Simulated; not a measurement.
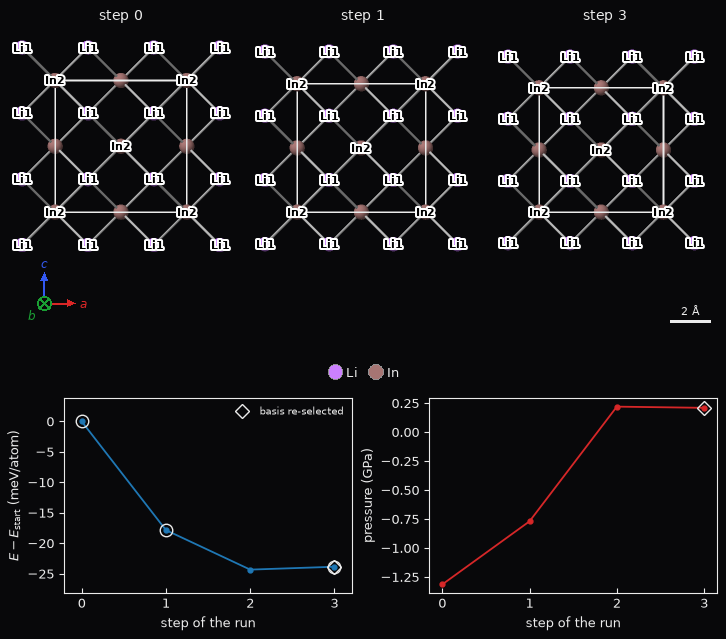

Frames of a relaxation of a crystal of LiIn (set up in F-43m) (coarse preliminary run), marked on the history of the run. Style: ball-and-stick. Shown: the conventional cell (4 times the calculation's cell), along the b axis. Lengths and directions refer to the drawn axes.

Case: 2 of 3 Li taken out, relaxed.

The calculation used DFT PBE, scalar-relativistic, plane waves, PAW. Settings: plane-wave cutoff 420 eV; k-point mesh 6 × 6 × 6; occupations gaussian; smearing width 0.1 eV; no spin polarisation; cell and atoms relaxed; force threshold 0.0325 eV/Å; at most 70 steps.

### Describe the path.

The atoms keep their places relative to the cell (all moves are under 0.005 Å). The drawn cell changes as follows: a = b = c 6.657 → 6.286 Å (−5.6 %); the volume changes by −15.8 %. Some distances before and after: Li1–In2 2.882 → 2.722 Å. The space group stays F-43m (No. 216). After 2 accepted moves (3 points after the start) the energy has fallen by 23.8 meV per atom. All forces vanish by symmetry, so only the cell relaxes. Pressure: −1.31 GPa at the start and 0.21 GPa at the end. The SCF was repeated once at an unchanged geometry on a basis and grid sized afresh for the cell, which shifted the energy by 0.5 meV per atom at most. The run took 4.4 s on 2 threads of Arm Neoverse V1, on a shared host, peak memory 0.33 GiB. Energy changes below include the shifts from bases selected anew. From step 0 to 1: volume −7.2 %, energy −17.8 meV per atom. From step 1 to 3: volume −9.2 %, energy −6.0 meV per atom.

```tsv
step	E − E(0), meV/atom	pressure, GPa	volume, Å³/atom	note
0	0.00	-1.31	36.869	
1	-17.84	-0.77	34.208	
2	-24.32	0.22	31.050	
3	-23.84	0.21	31.050	same geometry, new basis
```
